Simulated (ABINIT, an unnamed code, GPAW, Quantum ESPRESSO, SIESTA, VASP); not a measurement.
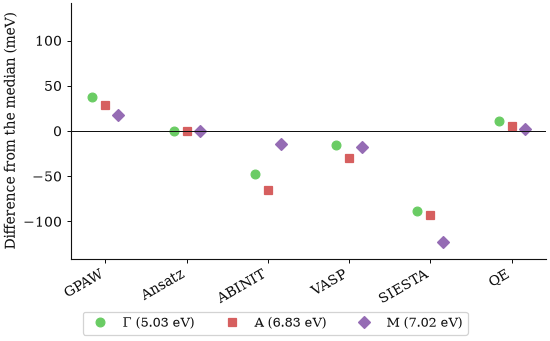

Lowest conduction level at each named k point, counted from the valence-band top at Γ, for rutile-type SiO₂, space group P4_2/mnm, 6 atoms in the cell; a = 4.233 Å, c = 2.693 Å (tetragonal axes). Six programs ran PBE (no spin polarisation, no spin-orbit coupling) on the same cell and 6×6×10 k mesh. The plot shows each result less the median of the plane-wave runs, which the legend gives.

Question: What spread should one expect between these programs?

Answer: The plane-wave programs (unnamed code, Quantum ESPRESSO, GPAW, ABINIT and VASP) agree within 94 meV at these points. SIESTA departs by up to −123 meV (at M).

```csv
program,kind,valence electrons,Γ (eV),A (eV),M (eV)
GPAW,plane waves,32,5.070,6.860,7.037
unnamed code,plane waves,32,5.032,6.831,7.019
ABINIT,plane waves,32,4.985,6.766,7.005
VASP,plane waves,32,5.016,6.801,7.001
SIESTA,local basis,32,4.944,6.738,6.896
Quantum ESPRESSO,plane waves,32,5.043,6.836,7.021
```

Settings. GPAW PAW data sets (gpaw-data 1.2.1), 800 eV cutoff, Fermi-Dirac smearing of 0.05 eV (GPAW 26.7.0). Unnamed-code PAW, 420 eV cutoff, Fermi-Dirac smearing of 0.05 eV (unnamed code). JTH PAW PBE v2.0, 626 eV cutoff, Fermi-Dirac smearing of 0.05 eV (ABINIT 10.8.3 (patched build)). VASP PAW PBE potentials, release 64 (Si, O), 520 eV cutoff, Fermi-Dirac smearing of 0.05 eV (VASP). PseudoDojo 0.4 standard (PBE files), DZP (energy shift 0.003 Ry) basis, Fermi-Dirac smearing of 0.05 eV (SIESTA). SSSP 1.3 efficiency PBE, 748 eV cutoff, Fermi-Dirac smearing of 0.05 eV (Quantum ESPRESSO).

LDA, GGA and most meta-GGA functionals understate gaps. The usual form of SiO2 is α-quartz. SIESTA: the basis of atomic orbitals isn't converged, which shifts gaps and empty levels.

Cost of the runs:

|  | unnamed code | Quantum ESPRESSO | GPAW | ABINIT | VASP | SIESTA |
| --- | --- | --- | --- | --- | --- | --- |
| wall time | 0.95 s | – | – | – | – | – |
| run on | 2 threads | – | – | – | – | – |
| processor | Intel Xeon Gold 6455B (Sapphire Rapids) | – | – | – | – | – |
| launch command | `dft run input.yaml --threads 2 --pin off --max-ram 5120MiB --backend cpu --events-out ev --progress --plain --runs-dir out` | `OMP_NUM_THREADS=1 mpirun -n 2 pw.x -nk 2 -in pw.in > pw.out` | `OMP_NUM_THREADS=1 python run.py` | `abinit run.abi > log 2>&1` | `mpirun -np 1 vasp_std > vasp.out` | `siesta SiO2.fdf > SiO2.out 2>&1` |

Time is that of a single run on a host shared with other jobs, which can slow it. A run may also have computed things that aren't shown. The unnamed code was a development build. The version of Quantum ESPRESSO was 7.5.
